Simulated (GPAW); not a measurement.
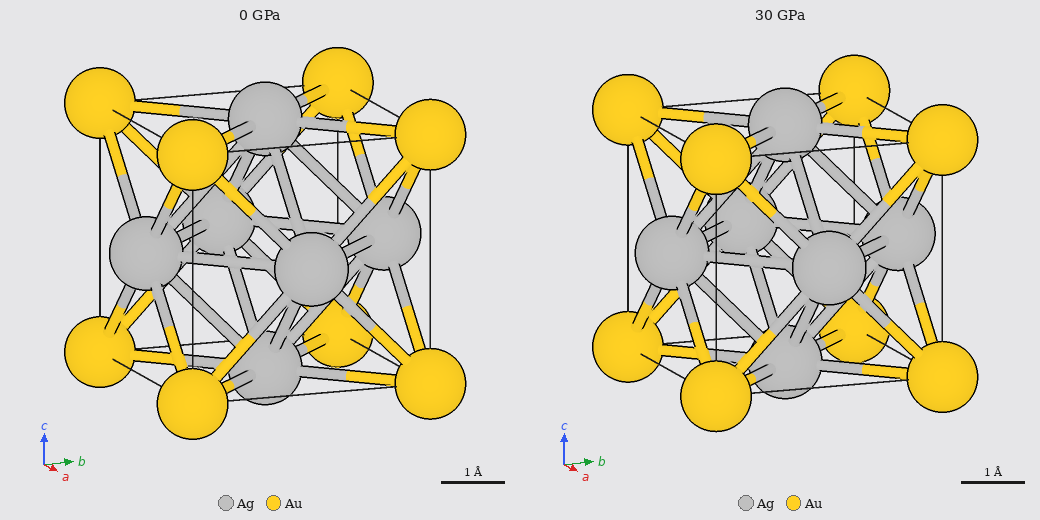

Ag₃Au, Cu₃Au (L1₂) type, space group Pm-3m (No. 221), relaxed (cell and atoms) under a series of hydrostatic pressures; the conventional cell is drawn at the lowest and the highest, to one scale (sticks follow a distance rule). The start was a structure listed in the Materials Project. It needn't be the stable form of this composition.

Alike in all runs: GPAW 26.7.0; functional PBEsol; potentials PAW data sets generated in the run's folder for this functional; cutoff 600 eV; k mesh 6 × 6 × 6 on the run's cell of 4 atoms; occupations fermi-dirac, width 0.05 eV; no spin polarisation; no spin-orbit coupling.

| pressure (GPa) | volume (Å³/atom) | a (Å) |
| --- | --- | --- |
| 0.0 | 16.780 | 4.064 |
| 1.9 | 16.542 | 4.045 |
| 4.9 | 16.228 | 4.019 |
| 10.0 | 15.755 | 3.979 |
| 19.9 | ? | ? |
| 30.0 | 14.468 | 3.868 |

Fit a third-order Birch-Murnaghan equation to the rows given and use it to fill in the volume that is left out.

The fit gives V0 = 16.78 Å³/atom, B0 = 133 GPa and B0′ = 5.7, which puts the volume at 19.9 GPa at 15.03 Å³/atom. The run gave volume 15.033 Å³/atom; a 3.918 Å.

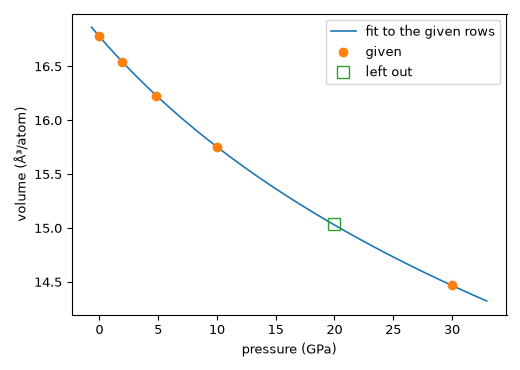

Volume against pressure, with the fit. The structure was kept in its own symmetry, so a change to another phase within this range wouldn't be seen.

Caveat: later steps reuse the first step's grids; spin-orbit coupling is left out, which matters for Au, if less for volumes and forces than for levels.

Cost: 6 timed runs behind this (PBEsol cell relaxation; inputs of 4 atoms) took 2 to 2.8 min of wall time each (median 2.3 min), on one thread of Intel Xeon Platinum 8488C (Sapphire Rapids). The hosts were shared with other jobs.
